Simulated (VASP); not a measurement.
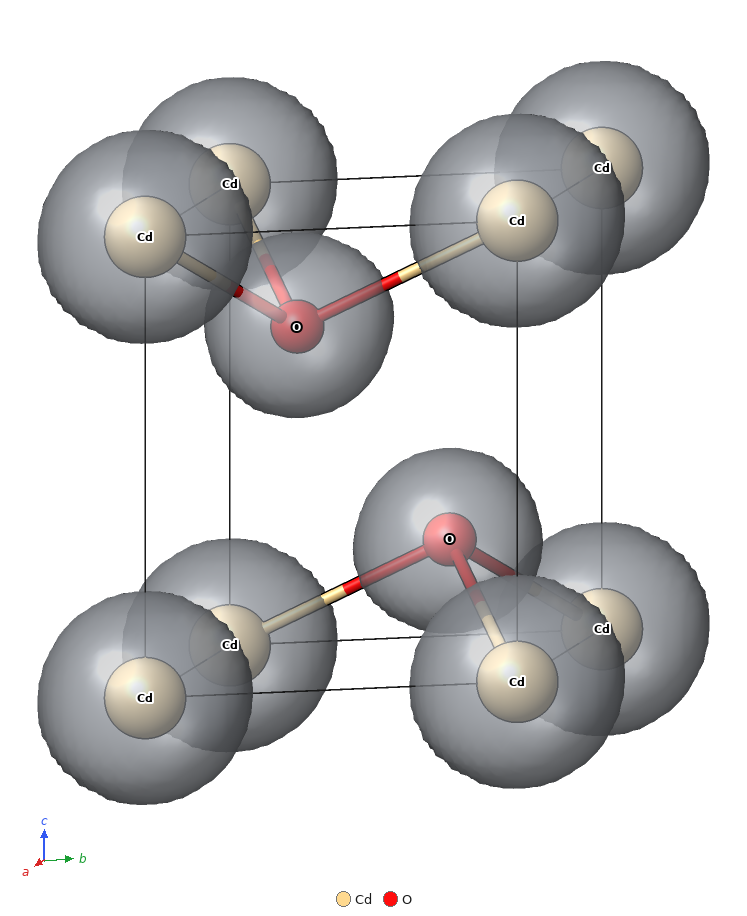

*CdO₂. Isosurface of the valence charge density (pseudo) at 0.6 e/Å³ (grey), seen slightly off an axis. Sticks mark near contacts.*

Space group P-3m1; a cell that goes back to a database of computed crystals (as listed there, or changed since), not necessarily the ambient phase; computed pressure about −9 GPa in this cell.

Method: VASP 6.6.1, Kohn-Sham DFT of a periodic cell, PBEsol, VASP PAW PBE potentials, recommended.

In a PAW calculation such maps are meaningful between the atoms, not at the nuclei.

Question: What does this surface tell about the bonding?

Answer: At this value the density breaks into separate islands; it holds about 75 % of the electrons treated as valence. It bridges none of the near contacts. It is pinched off along the shortest Cd–O (2.25 Å) contacts. On the grid the lowest density along these lines, outside the cores, is 0.43 e/Å³ (Cd–O, 2.25 Å).

Timing: the VASP run behind this (3 atoms in its input) took 19 s of wall time on one MPI rank of Intel Xeon 6975P-C (Granite Rapids). Launch command: `mpirun -np 1 vasp_std > vasp.out`. The host was shared, so the time is rough.
